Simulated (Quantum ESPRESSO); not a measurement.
# Band-structure run, with input and output: SnSe$_{2}$ (part 2 of 2)

Continued. System: SnSe$_{2}$ (P-3m1, 3 atoms in the cell). Method: Kohn-Sham DFT of a periodic cell, PBEsol, GBRV 1.5 PBEsol, no spin polarisation (Quantum ESPRESSO 7.5); cutoff 925.19 eV, 8×8×5 k-mesh, fermi-dirac of 0.05 eV. The structure derives from an entry of the Crystallography Open Database.

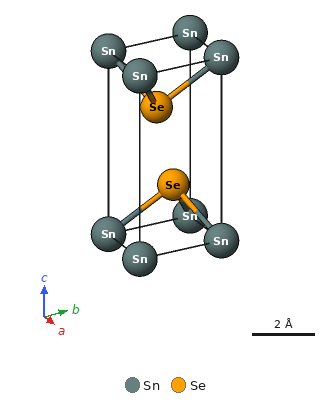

Figure 1. The input geometry (ball-and-stick view of the cell of the calculation, seen slightly off an axis). An atom can appear more than once, as a periodic image.

### What the program printed, continued
```
   -14.7076 -14.6775 -14.6397 -14.6365 -14.6245  -6.9046  -5.7083   0.7141
     3.6451   4.1483   4.9282   5.5537   5.9683   8.7815  10.7420  11.9043
    12.2761  13.0402  14.5755  15.4790

          k = 0.1389 0.4008 0.0000 (  4928 PWs)   bands (ev):

   -14.7257 -14.6749 -14.6456 -14.6275 -14.6126  -6.4984  -5.2316  -0.0857
     2.5745   3.2144   4.4443   5.4545   6.2150   8.4061  11.2944  11.7154
    12.6048  12.9888  14.1294  16.4556

          k = 0.1389 0.4008 0.1380 (  4925 PWs)   bands (ev):

   -14.7258 -14.6750 -14.6456 -14.6275 -14.6126  -6.4535  -5.2989  -0.1249
     2.7786   3.2370   4.6171   5.0625   6.2667   8.2432  11.3500  11.7205
    13.0885  13.3677  13.9039  15.9363

          k = 0.1389 0.4008 0.2760 (  4928 PWs)   bands (ev):

   -14.7259 -14.6750 -14.6456 -14.6274 -14.6126  -6.3688  -5.4232  -0.0837
     2.6010   3.5386   4.5661   5.2492   6.0110   8.2694  11.4162  11.8787
    12.6472  13.2313  14.4823  15.6280

          k = 0.1389 0.5612 0.0000 (  4921 PWs)   bands (ev):

   -14.7395 -14.6748 -14.6498 -14.6148 -14.6079  -5.8899  -5.2130  -0.7098
     2.1799   3.3454   3.7101   5.3014   5.6737   8.0064  11.2121  11.5875
    12.6844  13.6279  15.6280  16.6870

          k = 0.1389 0.5612 0.1380 (  4932 PWs)   bands (ev):

   -14.7396 -14.6748 -14.6498 -14.6148 -14.6078  -5.8590  -5.2392  -0.7639
     2.1226   3.1938   4.0738   5.1568   5.9091   7.9174  11.1604  11.8670
    12.7317  13.1726  15.5256  16.5049

          k = 0.1389 0.5612 0.2760 (  4915 PWs)   bands (ev):

   -14.7397 -14.6748 -14.6499 -14.6148 -14.6078  -5.7992  -5.2960  -0.7872
     1.8580   3.2412   4.1389   5.5796   6.0700   7.8707  11.3221  11.7605
    12.2508  12.8251  15.1389  16.8843

          k = 0.2777 0.4810 0.0000 (  4947 PWs)   bands (ev):

   -14.7259 -14.6866 -14.6400 -14.6267 -14.6080  -5.9352  -5.1587  -0.6595
     2.4280   2.9098   4.0075   4.6272   5.7142   8.1861  12.3123  12.7316
    12.9148  13.2164  13.8807  16.2353

          k = 0.2777 0.4810 0.1380 (  4919 PWs)   bands (ev):

   -14.7260 -14.6866 -14.6400 -14.6267 -14.6079  -5.9018  -5.1946  -0.6536
     2.2479   2.9497   3.8233   4.8668   6.0041   8.4386  11.4947  12.4979
    13.2401  13.3367  13.8586  16.1955

          k = 0.2777 0.4810 0.2760 (  4912 PWs)   bands (ev):

   -14.7261 -14.6866 -14.6401 -14.6267 -14.6079  -5.8386  -5.2619  -0.6441
     2.1142   2.7943   3.6173   5.5608   6.1849   8.7795  10.9945  12.0214
    12.6982  13.6687  14.3657  15.5005

          k = 0.2777 0.6413 0.0000 (  4932 PWs)   bands (ev):

   -14.7228 -14.6945 -14.6377 -14.6209 -14.6117  -5.5335  -5.2615  -0.9683
     2.5207   2.8642   3.4379   4.8678   5.1875   7.9615  12.6001  12.8094
    13.3627  13.6416  15.0255  15.6348

          k = 0.2777 0.6413 0.1380 (  4926 PWs)   bands (ev):

   -14.7229 -14.6945 -14.6377 -14.6209 -14.6117  -5.5163  -5.2697  -0.9553
     2.3335   2.6621   3.3570   5.1793   5.6042   8.2685  11.9038  12.5770
    13.2065  13.3390  15.2526  15.8747

          k = 0.2777 0.6413 0.2760 (  4923 PWs)   bands (ev):

   -14.7230 -14.6946 -14.6377 -14.6209 -14.6116  -5.4846  -5.2867  -0.9338
     2.0883   2.4500   3.1567   5.8618   6.1391   8.7582  11.2727  11.5029
    12.7504  13.8445  14.8300  16.1393

          k = 0.0000 0.1603-0.1380 (  4946 PWs)   bands (ev):

   -14.6953 -14.6819 -14.6426 -14.6350 -14.6305  -7.3018  -5.7253   0.6727
     4.3263   5.2243   5.2307   6.2013   6.4332   8.8499  10.0043  11.0994
    11.2386  13.7772  14.8735  15.7015

          k = 0.0000 0.1603-0.2760 (  4965 PWs)   bands (ev):

   -14.6953 -14.6819 -14.6426 -14.6350 -14.6305  -7.2032  -5.9103   1.0899
     4.3004   5.0856   5.2869   5.6235   6.3468   8.9451  10.1348  11.2239
    11.3873  13.5840  14.6449  15.3708

          k = 0.0000 0.3207-0.1380 (  4949 PWs)   bands (ev):

   -14.7168 -14.6722 -14.6453 -14.6274 -14.6241  -6.8569  -5.4689   0.4397
     2.7458   4.1685   4.5365   6.2961   6.3569   8.5967  10.3834  11.8143
    11.8327  12.8422  15.0048  15.9601

          k = 0.0000 0.3207-0.2760 (  4955 PWs)   bands (ev):

   -14.7169 -14.6722 -14.6454 -14.6274 -14.6241  -6.7636  -5.6250   0.5394
     2.9212   4.4746   4.6289   5.5505   6.1743   8.3647  10.7547  12.0107
    12.0478  13.0661  14.9442  15.8750

          k = 0.0000 0.4810-0.1380 (  4919 PWs)   bands (ev):

   -14.7396 -14.6676 -14.6524 -14.6142 -14.6124  -6.2299  -5.2702  -0.3089
     1.9684   3.7081   4.0428   6.0865   6.1775   7.7480  10.4177  11.8295
    12.1433  12.6292  16.1855  17.3668

          k = 0.0000 0.4810-0.2760 (  4936 PWs)   bands (ev):

   -14.7397 -14.6677 -14.6525 -14.6141 -14.6124  -6.1523  -5.3662  -0.3762
     1.9035   4.1401   4.2545   5.7828   5.9590   7.6894  10.5941  11.5296
    12.5780  12.6537  16.4851  16.8642

          k =-0.1389 0.4008-0.1380 (  4925 PWs)   bands (ev):

   -14.7258 -14.6750 -14.6456 -14.6274 -14.6126  -6.4539  -5.3024  -0.0185
     2.3398   3.5538   4.2127   5.5511   6.2843   8.5821  10.9284  11.8933
    12.0965  13.0385  14.5564  16.2679

          k =-0.1389 0.4008-0.2760 (  4928 PWs)   bands (ev):

   -14.7259 -14.6750 -14.6456 -14.6274 -14.6126  -6.3689  -5.4253  -0.0184
     2.3752   3.7332   4.2708   5.5701   5.9873   8.5561  10.9207  11.9930
    12.3288  12.9504  15.2217  15.5662

          k =-0.1389 0.5612-0.1380 (  4932 PWs)   bands (ev):

   -14.7395 -14.6748 -14.6499 -14.6148 -14.6078  -5.8574  -5.2452  -0.7010
     1.9265   3.4097   3.7720   5.4836   5.8638   8.0559  11.1007  11.8014
    12.3282  12.9568  15.9043  17.2453

          k =-0.1389 0.5612-0.2760 (  4915 PWs)   bands (ev):

   -14.7396 -14.6748 -14.6499 -14.6148 -14.6078  -5.7978  -5.3001  -0.7483
     1.7564   3.3263   4.0184   5.6558   6.1105   8.0495  10.9487  11.7531
    12.2766  12.6995  15.6326  16.6929

     the Fermi energy is     6.9124 ev

!    total energy              =    -245.60026515 Ry
     estimated scf accuracy    <          5.4E-11 Ry
     smearing contrib. (-TS)   =      -0.00000297 Ry
     internal energy E=F+TS    =    -245.60026218 Ry

     The total energy is F=E-TS. E is the sum of the following terms:
     one-electron contribution =     -93.77119540 Ry
     hartree contribution      =      61.83047517 Ry
     xc contribution           =    -101.48571463 Ry
     ewald contribution        =    -112.17382732 Ry

     convergence has been achieved in  10 iterations

     Forces acting on atoms (cartesian axes, Ry/au):

     atom    1 type  1   force =     0.00000000   -0.00000000    0.00000000
     atom    2 type  2   force =     0.00000000    0.00000000   -0.02368097
     atom    3 type  2   force =     0.00000000    0.00000000    0.02368097

     Total force =     0.033490     Total SCF correction =     0.000015

     Computing stress (Cartesian axis) and pressure

          total   stress  (Ry/bohr**3)                   (kbar)     P=       24.53
   0.00012491  -0.00000000   0.00000000           18.37       -0.00        0.00
  -0.00000000   0.00012491   0.00000000           -0.00       18.37        0.00
   0.00000000   0.00000000   0.00025038            0.00        0.00       36.83

=------------------------------------------------------------------------------=
   JOB DONE.
=------------------------------------------------------------------------------=
```

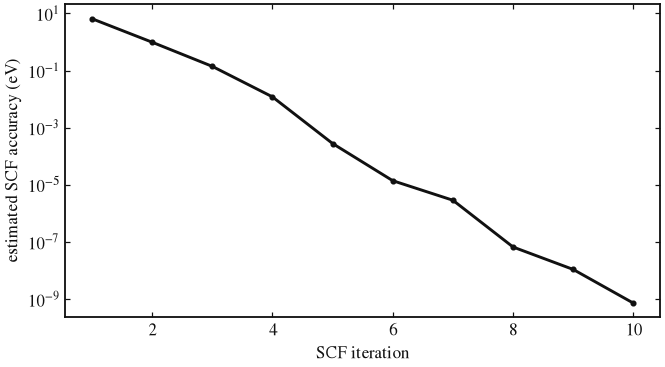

Figure 2. Convergence of the self-consistent field: estimated SCF accuracy against the iteration. The field takes 10 iterations in all.

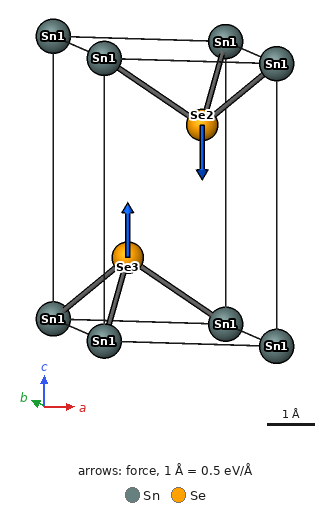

Figure 3. Forces on the atoms as blue arrows (ball-and-stick view of the cell of the calculation, seen slightly off an axis; atoms are numbered from 1 in the order of the input). The largest act on Se2, Se3 (0.61 eV/Å). The geometry is not a stationary point of this energy.

The run was set up as follows.

### Input
```
&CONTROL
  calculation = 'scf'
  prefix = 'pwscf'
  outdir = './tmp'
  pseudo_dir = './pseudo'
  tprnfor = .true.
  tstress = .true.
  disk_io = 'low'
/
&SYSTEM
  ibrav = 0
  celldm(1) = 8
  nat = 3
  ntyp = 2
  ecutwfc = 68
  ecutrho = 544
  nbnd = 20
  occupations = 'smearing'
  smearing = 'fd'
  degauss = 0.00367493
/
&ELECTRONS
  conv_thr = 6d-10
  electron_maxstep = 120
  mixing_beta = 0.5
/
ATOMIC_SPECIES
Sn   118.7100 sn_pbesol_v1.4.uspp.F.UPF
Se    78.9710 se_pbesol_v1.uspp.F.UPF
CELL_PARAMETERS alat
  0.9002182826186   0.0000000000000   0.0000000000000
 -0.4501091413093   0.7796119016936   0.0000000000000
  0.0000000000000   0.0000000000000   1.4494199375880
ATOMIC_POSITIONS crystal
Sn     0.0000000000    0.0000000000    0.0000000000
Se     0.6666666667    0.3333333333    0.7510000000
Se     0.3333333333    0.6666666667    0.2490000000
K_POINTS automatic
8 8 5 0 0 0
```

### File bands.in
```
&CONTROL
  calculation = 'bands'
  prefix = 'pwscf'
  outdir = './tmp'
  pseudo_dir = './pseudo'
  disk_io = 'low'
  verbosity = 'high'
/
&SYSTEM
  ibrav = 0
  celldm(1) = 8
  nat = 3
  ntyp = 2
  ecutwfc = 68
  ecutrho = 544
  nbnd = 20
  occupations = 'smearing'
  smearing = 'fd'
  degauss = 0.00367493
/
&ELECTRONS
  conv_thr = 1d-08
  electron_maxstep = 120
  mixing_beta = 0.5
  diago_full_acc = .true.
  startingwfc = 'random'
/
ATOMIC_SPECIES
Sn   118.7100 sn_pbesol_v1.4.uspp.F.UPF
Se    78.9710 se_pbesol_v1.uspp.F.UPF
CELL_PARAMETERS alat
  0.9002182826186   0.0000000000000   0.0000000000000
 -0.4501091413093   0.7796119016936   0.0000000000000
  0.0000000000000   0.0000000000000   1.4494199375880
ATOMIC_POSITIONS crystal
Sn     0.0000000000    0.0000000000    0.0000000000
Se     0.6666666667    0.3333333333    0.7510000000
Se     0.3333333333    0.6666666667    0.2490000000
K_POINTS crystal
60
 0.0000000000  0.0000000000  0.0000000000 1
 0.0714285714  0.0000000000  0.0000000000 1
 0.1428571429  0.0000000000  0.0000000000 1
 0.2142857143  0.0000000000  0.0000000000 1
 0.2857142857  0.0000000000  0.0000000000 1
 0.3571428571  0.0000000000  0.0000000000 1
 0.4285714286  0.0000000000  0.0000000000 1
 0.5000000000  0.0000000000  0.0000000000 1
 0.4583333333  0.0833333333  0.0000000000 1
 0.4166666667  0.1666666667  0.0000000000 1
 0.3750000000  0.2500000000  0.0000000000 1
 0.3333333333  0.3333333333  0.0000000000 1
 0.2962962963  0.2962962963  0.0000000000 1
 0.2592592593  0.2592592593  0.0000000000 1
 0.2222222222  0.2222222222  0.0000000000 1
 0.1851851852  0.1851851852  0.0000000000 1
 0.1481481481  0.1481481481  0.0000000000 1
 0.1111111111  0.1111111111  0.0000000000 1
 0.0740740741  0.0740740741  0.0000000000 1
 0.0370370370  0.0370370370  0.0000000000 1
 0.0000000000  0.0000000000  0.0000000000 1
 0.0000000000  0.0000000000  0.1250000000 1
 0.0000000000  0.0000000000  0.2500000000 1
 0.0000000000  0.0000000000  0.3750000000 1
 0.0000000000  0.0000000000  0.5000000000 1
 0.0625000000  0.0000000000  0.5000000000 1
 0.1250000000  0.0000000000  0.5000000000 1
 0.1875000000  0.0000000000  0.5000000000 1
 0.2500000000  0.0000000000  0.5000000000 1
 0.3125000000  0.0000000000  0.5000000000 1
 0.3750000000  0.0000000000  0.5000000000 1
 0.4375000000  0.0000000000  0.5000000000 1
 0.5000000000  0.0000000000  0.5000000000 1
 0.4666666667  0.0666666667  0.5000000000 1
 0.4333333333  0.1333333333  0.5000000000 1
 0.4000000000  0.2000000000  0.5000000000 1
 0.3666666667  0.2666666667  0.5000000000 1
 0.3333333333  0.3333333333  0.5000000000 1
 0.3030303030  0.3030303030  0.5000000000 1
 0.2727272727  0.2727272727  0.5000000000 1
 0.2424242424  0.2424242424  0.5000000000 1
 0.2121212121  0.2121212121  0.5000000000 1
 0.1818181818  0.1818181818  0.5000000000 1
 0.1515151515  0.1515151515  0.5000000000 1
 0.1212121212  0.1212121212  0.5000000000 1
 0.0909090909  0.0909090909  0.5000000000 1
 0.0606060606  0.0606060606  0.5000000000 1
 0.0303030303  0.0303030303  0.5000000000 1
 0.0000000000  0.0000000000  0.5000000000 1
 0.5000000000  0.0000000000  0.5000000000 1
 0.5000000000  0.0000000000  0.3750000000 1
 0.5000000000  0.0000000000  0.2500000000 1
 0.5000000000  0.0000000000  0.1250000000 1
 0.5000000000  0.0000000000  0.0000000000 1
 0.3333333333  0.3333333333  0.0000000000 1
 0.3333333333  0.3333333333  0.1000000000 1
 0.3333333333  0.3333333333  0.2000000000 1
 0.3333333333  0.3333333333  0.3000000000 1
 0.3333333333  0.3333333333  0.4000000000 1
 0.3333333333  0.3333333333  0.5000000000 1
```

Command:
```bash
OMP_NUM_THREADS=1 mpirun -n 2 pw.x -nk 2 -in pw.in > pw.out
OMP_NUM_THREADS=1 mpirun -n 2 pw.x -nk 2 -in bands.in > bands.out
```

### Summary

| quantity | value |
| --- | --- |
| outcome | converged |
| space group (tolerance 0.01 Å) | P-3m1 (164) |
| electrons treated | 26 |
| free energy | −3341.5618 eV |
| Fermi energy | 6.912 eV |
| gap on the k-point mesh | 0.73 eV |
| gap on the band path | 0.67 eV |
| pressure | 2.45 GPa |
| largest force (length of the vector) | 0.609 eV/Å |
| hardware | 2 threads of Arm Neoverse V2, 24 GiB of memory available, shared host |
| wall time | 2.5 min (CPU time 5 min) |
| peak memory | 0.58 GiB |

### Notes

Notes on the run: eigenvalues not converged.
